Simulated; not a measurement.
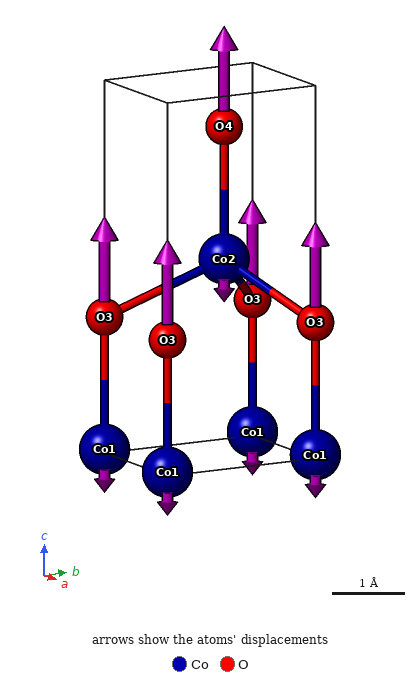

One vibrational mode of crystalline CoO at the zone centre. The purple arrows are the displacements of the atoms (eigenvector over the root of the mass), of arbitrary overall length and sign. The picture is a ball-and-stick view of the cell of the calculation, seen slightly off an axis.

Computed with DFT PBEsol, scalar-relativistic, plane waves, PAW.

The input:
```yaml
crystal:
  lattice:
    - [3.0420120706, 0.0, 0.0]
    - [-1.5210060353, 2.6344597318, 0.0]
    - [0.0, 0.0, 5.2710553474]
  atoms:
    - { symbol: Co, position: [0.0, 0.0, 0.0101064974], spin: -2.07 }
    - { symbol: Co, position: [0.3333333333, 0.6666666667, 0.5101063364], spin: 2.07 }
    - { symbol: O, position: [0.0, 0.0, 0.3648939035], spin: 0.15 }
    - { symbol: O, position: [0.3333333333, 0.6666666667, 0.8648942626], spin: -0.15 }
basis:
  ecutwfc: 420
kpoints:
  mp_grid: { grid: [18, 18, 8] }
hamiltonian:
  xc: pbesol
scf:
  occupations: { method: gaussian, width: 0.2 }
output:
  eigenvalues: true
  populations: true
magnetization:
  spin_polarized: true
phonons:
  method: dfpt
  eigenvectors: true
```

Launched with:
```bash
dft run input.yaml --threads 2 --pin off --max-ram 6144MiB --backend cpu --events-out ev --progress --plain --runs-dir out
```

The frequencies depend somewhat on the k-mesh and the smearing.

Describe the mode and give its frequency.

Answer. This is the A₁ mode at 447 cm⁻¹, optical level 5 of 6, counted from below, infrared- and Raman-active by symmetry. The O sublattice moves against the Co sublattice, along c; it stretches short Co–O bonds (1.87 Å); the kinetic energy is shared as O 79 %, Co 21 %. In this calculation the crystal has no gap, so free carriers would screen its infrared response.

A run of the PBEsol phonon calculation behind this took 8.2 min on 2 threads of Intel Xeon 6975P-C (Granite Rapids), with a peak memory of 4 GiB. The host was shared, so the time is rough. The program was a development build.
